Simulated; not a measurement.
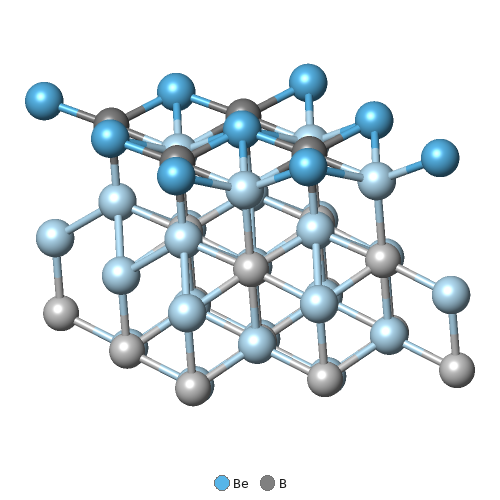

The system is W on a Be₂B(111) slab cut from the Fm-3m phase (9 atoms of substrate and one adsorbate in a 1 × 1 cell); the picture shows it without the atoms that are moved over the map. 
- One W atom a 1 × 1 cell is placed over a mesh of places on the rigid (1 1 1) surface, and only its height is relaxed.
- Places are given modulo a cell vector. The map is drawn in real space over the plane of the surface.
- Grid: 4 × 4 points.
- Energies are in eV, from the lowest grid point.
- This mesh misses the points at thirds of the hexagonal cell. With one adsorbate in each 1 × 1 cell, its nearest image is 3.2 Å away, so neighbouring adsorbates interact.
- All numbers below come from an electronic-structure code, DFT PBE, scalar-relativistic, plane waves, PAW.

Range: place along a₁ from 0.00 to 0.75; place along a₂ from 0.00 to 0.75.

Q: What will the energy surface look like?

A: The lowest grid point is at (1/4, 2/4) of the cell vectors [nearest 1 B at 2.16 Å and 1 Be at 2.21 Å]. The highest grid point, the top site over a surface Be atom, (0/4, 0/4) of the cell vectors, lies 1.75 eV above the lowest. At the lowest point the adsorbate has 1 B at 2.16 Å and 1 Be at 2.21 Å as nearest neighbours, at the highest 1 Be at 2.19 Å. Its relaxed height above the top atom is 1.71 Å at the lowest and 2.19 Å at the highest point.

| place along a₂ ↓, place along a₁ → | 0/4 | 1/4 | 2/4 | 3/4 |
| --- | --- | --- | --- | --- |
| 3/4 | 1.31 | 0.00 | 0.00 | 1.31 |
| 2/4 | 0.28 | 0.00 | 0.28 | 0.01 |
| 1/4 | 1.31 | 1.31 | 0.01 | 0.01 |
| 0/4 | 1.75 | 1.31 | 0.28 | 1.31 |

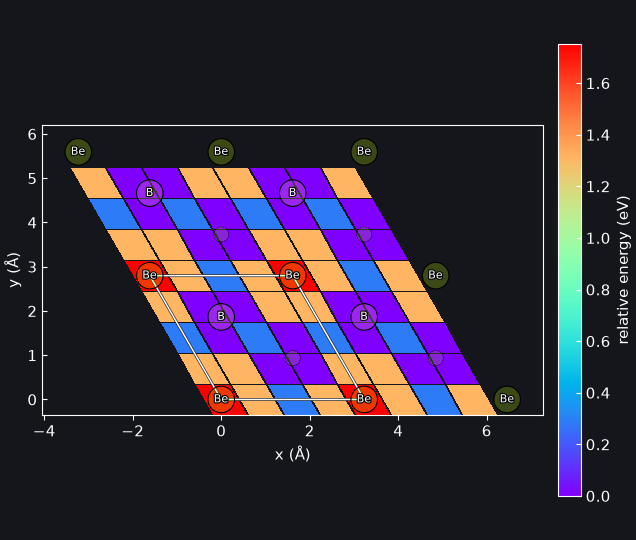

In the figure: one coloured cell a grid point, labelled circles for the atoms of the top layer and small ones for the second layer, the outline of one cell of the 2 × 2 shown.
